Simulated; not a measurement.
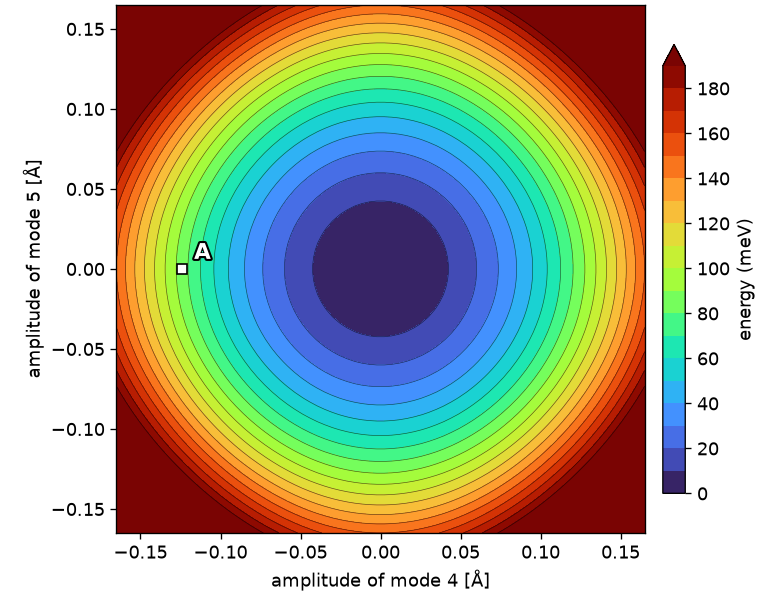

ZnAg (Pm-3m, No. 221; 2 atoms in the cell). 
- The energy is mapped over two normal modes frozen in (zone-centre modes of the 2-atom cell of this scan).
- First axis: amplitude of mode 4 (169 cm⁻¹), largest displacement. Second axis: amplitude of mode 5 (169 cm⁻¹), largest displacement.
- Nothing is relaxed (the cell and all other modes fixed).
- Grid: 9 × 9 points; 15 points were computed and 66 follow by symmetry.
- Points are written as (first, second).
- Energies are in meV per cell, from the lowest grid point.
- Theory: DFT LDA, scalar-relativistic, plane waves, PAW. Settings: cutoff 520 eV, k-mesh 14×14×14, gaussian smearing 0.15 eV, no spin polarisation.

In the figure: filled contours, one colour for all values above the top of the scale, the point A. Between grid points the surface is interpolated.

Question: Is A at rest? If not, where is it pushed?

Answer: A, at (−0.124 Å, 0.000 Å), is not a stationary point. The computed force is 1400 meV for each Å towards larger values of the first coordinate and nearly zero along the second coordinate.

The run behind this (2 atoms in its input) needed 9.2 min (wall time) on one thread of Arm Neoverse V1. Launch command: `dft run input.yaml --threads 1 --pin off --max-ram 2048MiB --backend cpu --events-out ev --progress --plain --runs-dir out`. The host was shared, so the time is rough. The program was a development build.
